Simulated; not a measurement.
SiNi

```
Si Ni
1.0
     2.79653    0.00000    0.00000
     0.00000    3.24017    0.00000
     0.00000    0.00000    4.60179
Si Ni
2 2
Direct
  0.00000 0.00000 0.15579
  0.50000 0.50000 0.84421
  0.00000 0.00000 0.65453
  0.50000 0.50000 0.34547
```

Space group Pmmn; a structure from a database of computed crystals, not necessarily the ambient phase; computed pressure about 18 GPa in this cell; computed without spin polarisation.

All numbers below come from DFT PBEsol, scalar-relativistic, plane waves, PAW.

The density is the valence pseudo-density of a PAW calculation; it isn't the true density close to the nuclei.

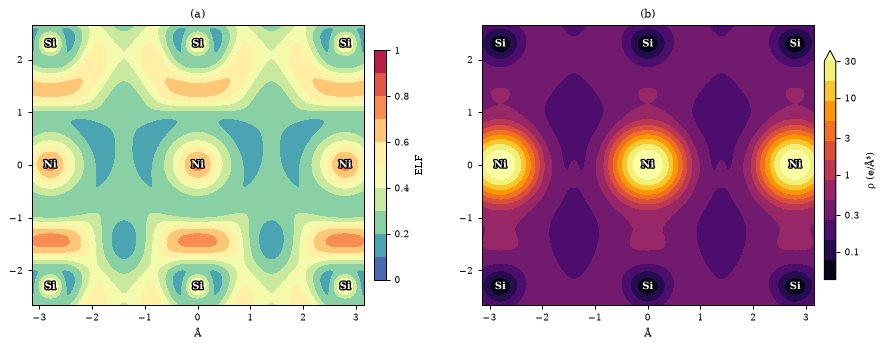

Figure 1. (a) ELF; (b) valence pseudo-density on the (010) plane of the conventional cell.

**Describe what can be read from this map.**

The section cuts through Si and Ni sites.
Si–Ni (2.31 Å): ρ at the midpoint is about 0.52 e/Å³; the ELF peaks at about 0.75 in the valence shell of Si, 0.9 Å from its nucleus, and is about 0.50 at the midpoint.
Between the atoms the lowest density in this plane is 0.18 e/Å³.
The features right at Ni lie inside the PAW spheres, where the map follows smoothed inner orbitals and isn't to be read closely.

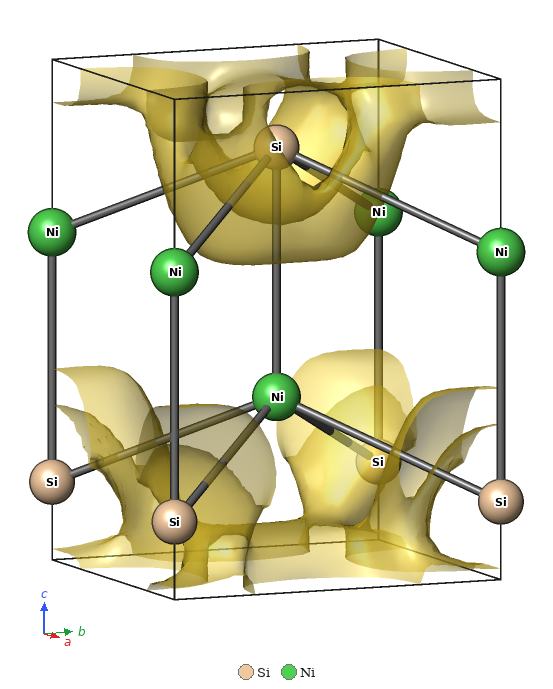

Figure 2. Isosurface of the electron localisation function at 0.55 (yellow), seen slightly off an axis. Only the valence region is drawn (cores and ρ < 0.01 e/Å³ removed). Sticks mark near contacts.

**Describe the localisation domains.**

The surface consists of sheets that run through the cell in two directions, counted in one cell of 4 atoms. Regions shared between cells count once. Profiles from the grid: Si–Ni (2.30 Å): the ELF peaks at about 0.65 in the valence shell of Si, 0.9 Å from its nucleus, and is about 0.45 at the midpoint.

**Metal or insulator at this level of theory?**

It has no gap at the Fermi level at this level of theory.

Run time: the PBEsol cell relaxation behind this (4 atoms in its input) took 94 s (wall time) on 2 threads of Arm Neoverse V2, with a peak memory of 0.65 GiB. Command: `dft run input.yaml --threads 2 --pin off --max-ram 5120MiB --backend cpu --events-out ev --progress --plain --runs-dir out`. The host was shared, and the program was a development build.
